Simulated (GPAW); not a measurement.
System: AlN (space group F-43m).

Calculation (GPAW 26.7.0): PAW DFT in plane waves, on a grid or in atomic orbitals, no spin polarisation; energies at scaled volumes of the given cell, shape and fractions fixed, counted from the fit's minimum, third-order Birch-Murnaghan fit. All runs: no spin polarisation.

k mesh 10×10×10; occupations Fermi–Dirac; smearing width 0.05 eV; wave cutoff 800 eV.

Settings that differ: SOGGA: potentials PAW-data-sets-made-by gpaw-setup-for-the-functional; optPBE-vdW: potentials GPAW-PAW-data-sets-(gpaw-data-1.2.1); BP86 + D3: potentials PAW-data-sets-made-by gpaw-setup-for-the-functional; r2SCAN: potentials GPAW-PAW-data-sets-(gpaw-data-1.2.1); rSCAN + D4: potentials GPAW-PAW-data-sets-(gpaw-data-1.2.1).

Predict the energy against volume, with one curve for each functional. The cases: SOGGA; optPBE-vdW; BP86 + D3; r2SCAN; rSCAN + D4.

The fitted equilibrium volumes, smallest first, are rSCAN + D4 10.337, BP86 + D3 10.485, r2SCAN 10.495, SOGGA 10.549, optPBE-vdW 10.836 Å³/atom. The fitted bulk moduli, smallest first, are optPBE-vdW 190.3, SOGGA 201.0, r2SCAN 209.4, BP86 + D3 209.5, rSCAN + D4 216.9 GPa.

SOGGA:
```
volume (Å³/atom)  energy (meV/atom)
            9.79              38.52
           10.00              19.55
           10.21               7.25
           10.42               1.01
           10.63               0.36
           10.83               4.66
           11.04              13.42
```

optPBE-vdW:
```
volume (Å³/atom)  energy (meV/atom)
            9.79              70.75
           10.00              43.86
           10.21              23.77
           10.42              10.25
           10.63               2.53
           10.83               0.02
           11.04               2.24
```

BP86 + D3:
```
volume (Å³/atom)  energy (meV/atom)
            9.79              33.58
           10.00              15.93
           10.21               4.94
           10.42               0.24
           10.63               1.22
           10.83               7.22
           11.04              17.71
```

r2SCAN:
```
volume (Å³/atom)  energy (meV/atom)
            9.79              34.47
           10.00              16.50
           10.21               5.34
           10.42               0.34
           10.63               1.05
           10.83               6.81
           11.04              17.13
```

rSCAN + D4:
```
volume (Å³/atom)  energy (meV/atom)
            9.79              21.37
           10.00               7.91
           10.21               1.04
           10.42               0.43
           10.63               5.20
           10.83              14.88
           11.04              28.97
```

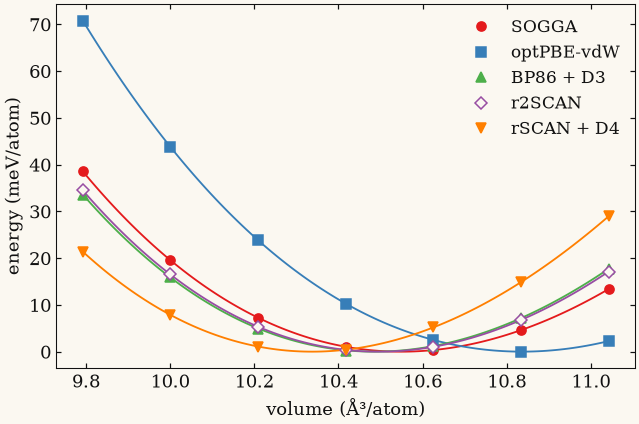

Keep in mind: the fit and the printed pressures may not fully agree, or the minimum may lie near the end of the range (r2SCAN, rSCAN + D4).

Wall time of the runs with 2 atoms in the input: SOGGA equation of state, 67 s; BP86+D3 equation of state, 69 s; optPBE-vdW equation of state, 75 s; rSCAN+D4 equation of state, 3.5 min; r2SCAN equation of state, 3.5 min. They ran on one thread of AMD EPYC 7B13 (Zen 3) or Arm Neoverse V2. The times give a sense of scale, and aren't a controlled comparison. The hosts were shared with other jobs, which can slow a run.
